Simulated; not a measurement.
ZnO

```
Zn O
1.0
     5.51313    0.00000    0.00000
     0.00000    5.51313    0.00000
     0.00000    0.00000    3.24879
Zn O
4 4
Direct
  0.18179 0.18179 0.50000
  0.81821 0.81821 0.50000
  0.68179 0.31821 0.00000
  0.31821 0.68179 0.00000
  0.81748 0.18252 0.50000
  0.18252 0.81748 0.50000
  0.68252 0.68252 0.00000
  0.31748 0.31748 0.00000
```

Space group P4₂/mnm; a cell that goes back to a database of computed crystals (as listed there, or changed since), not necessarily the ambient phase; started from the database structure prototype, which need not be the ambient phase.

Level of theory: DFT, HSE06, plane waves, PAW.

In a PAW calculation such maps are meaningful between the atoms, not at the nuclei.

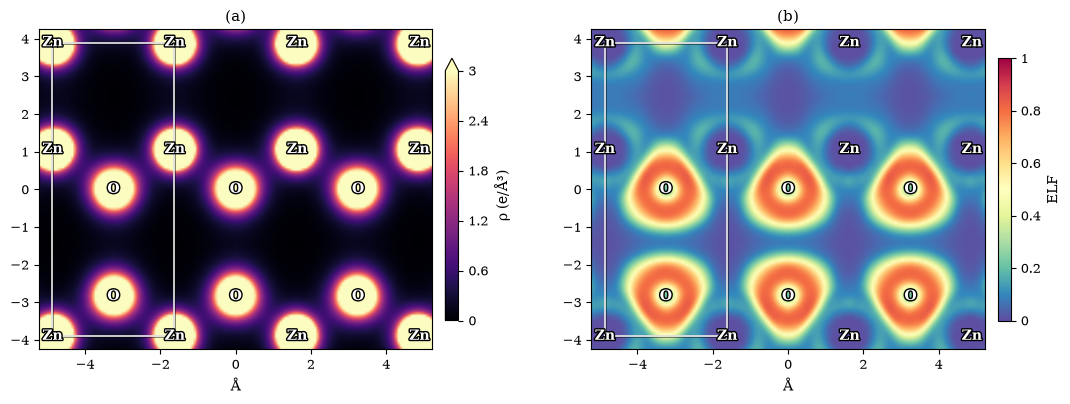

Figure 1. (a) valence pseudo-density; (b) electron localisation function on the (110) plane of the conventional cell.

> What do the fields say about this system?

- The plane passes through Zn and O nuclei.
- Zn–O (1.94 Å): ρ at the midpoint is about 0.65 e/Å³; the ELF peaks at about 0.85 in the valence shell of O, 0.6 Å from its nucleus, and is about 0.25 at the midpoint (no localised pair shows between them).
- Between the atoms the lowest density in this plane is 0.02 e/Å³.

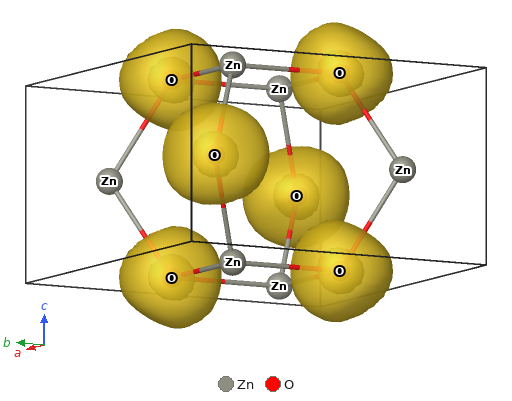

Figure 2. Isosurface of the electron localisation function at 0.7 (yellow), seen at an oblique angle. Only the valence region is drawn (cores and ρ < 0.01 e/Å³ removed). Sticks mark near contacts.

> Identify the bonds, lone pairs and shells in this picture.

The surface consists of four regions wrapped around O (the valence shell of each), counted in one cell of 8 atoms. Regions shared between cells count once. Profiles from the grid: Zn–O (2.01 Å): the ELF peaks at about 0.85 in the valence shell of O, 0.6 Å from its nucleus, and is about 0.25 at the midpoint; no shared electron pair shows on this line.

> Does the calculation make it a metal, or give it a gap?

It is gapped, with a Kohn–Sham gap of 2.5 eV on the k-point mesh, an upper bound to the gap of this method.

Cost: the HSE06 single point behind this (8 atoms in its input) took 44 s of wall time on 4 threads of Intel Xeon 6975P-C (Granite Rapids), with a peak memory of 2 GiB. Launch command: `dft run input.yaml --threads 4 --pin off --max-ram 6451MiB --backend cpu --events-out ev --progress --plain --runs-dir out`. The host was shared, so the time is rough. The program was a development build.
